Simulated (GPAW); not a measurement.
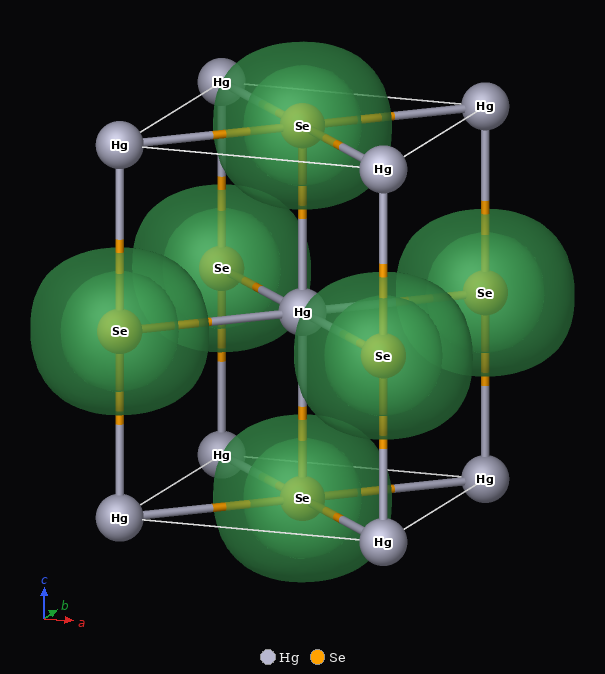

HgSe. Isosurface of the ELF at 0.55 (green), seen slightly off an axis. Only the valence region is drawn (cores and ρ < 0.01 e/Å³ removed). Sticks mark near contacts.

Space group I4/mmm; a cell that goes back to a database of computed crystals (as listed there, or changed since), not necessarily the ambient phase; computed pressure about 3 GPa in this cell.

Method: Kohn-Sham DFT of a periodic cell, PBE, GPAW PAW data sets (gpaw-data 1.2.1) (GPAW).

Identify the bonds, lone pairs and shells in this picture.

Answer. The surface consists of two regions wrapped around Se (the valence shell of each), counted in one cell of 4 atoms. Any copies at cell faces, edges or corners count once. Profiles from the grid: Hg–Se (2.79 Å): the ELF is about 0.30 at the midpoint. Hg–Se (2.90 Å): the ELF is about 0.25 at the midpoint.

Run time: the PBE single point behind this (2 atoms in its input) took 32 s (wall time) on one thread of Arm Neoverse V2. The host was shared with other jobs, which can slow a run.
